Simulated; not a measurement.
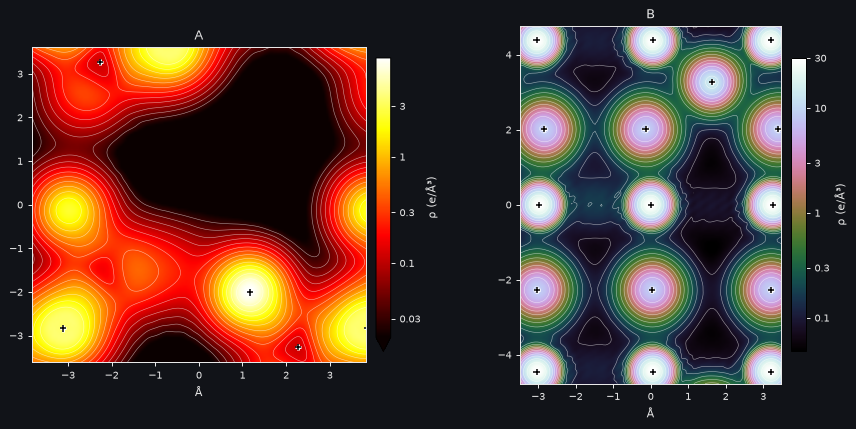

The valence pseudo-density of 2 systems, each on a plane through atoms (crosses mark nuclei in the plane).

Method: DFT PBEsol, scalar-relativistic, plane waves, PAW.

System 1: Mg₈O₈F (cell charge −1, with a compensating background) (cell with a defect), the (101̄) plane of the calculation cell. PAW files of the earlier set (soft_1).

System 2: Si₆NO₁₀ (cell charge −1, with a compensating background) (cell with a defect), the (100) plane of the calculation cell. PAW files of the earlier set (soft_1).

```yaml
crystal:
  lattice:
    - [-3.97557, -2.29530, 5.23308]
    - [3.97557, -2.29530, 5.23308]
    - [0.00000, 4.59060, 5.23308]
  atoms:
    - { symbol: Si, position: [0.03865, 0.48092, 0.25580] }
    - { symbol: Si, position: [0.22138, 0.01592, 0.46903] }
    - { symbol: Si, position: [0.46017, 0.24205, 0.03843] }
    - { symbol: O, position: [0.42420, 0.04497, 0.25120] }
    - { symbol: O, position: [0.24758, 0.43318, 0.05480] }
    - { symbol: O, position: [0.05497, 0.25195, 0.44320] }
    - { symbol: O, position: [0.48696, 0.16105, 0.83540] }
    - { symbol: O, position: [0.83285, 0.49954, 0.17325] }
    - { symbol: N, position: [0.03561, 0.68544, 0.32175] }
    - { symbol: Si, position: [0.53027, 0.95836, 0.74629] }
    - { symbol: Si, position: [0.75667, 0.53426, 0.96607] }
    - { symbol: Si, position: [0.98579, 0.77410, 0.52640] }
    - { symbol: O, position: [0.95168, 0.58231, 0.75707] }
    - { symbol: O, position: [0.75107, 0.95342, 0.56304] }
    - { symbol: O, position: [0.55606, 0.74325, 0.93966] }
    - { symbol: O, position: [0.33287, 0.97548, 0.66089] }
    - { symbol: O, position: [0.66676, 0.33029, 0.99773] }
```

**Which map belongs to which system?**

Panel A is system 2, Si₆NO₁₀: the plane holds Si, O and N. Si–N (1.63 Å): the density is about 1.3 e/Å³ at the midpoint. Panel B is system 1, Mg₈O₈F: the plane holds Mg, O and F. Mg–F (1.93 Å): ρ at the midpoint is about 0.42 e/Å³.

Run times: of two timed runs behind this (PBEsol relaxation; inputs of 17 atoms), the shorter took 34 s of wall time and the longer 65 s, on one thread of Arm Neoverse V1 or Arm Neoverse V2. Launch command: `dft run input.yaml --threads 1 --pin off --max-ram 3072MiB --backend cpu --events-out ev --progress --plain --runs-dir out`. The hosts were shared, so the times are rough. The program was a development build.
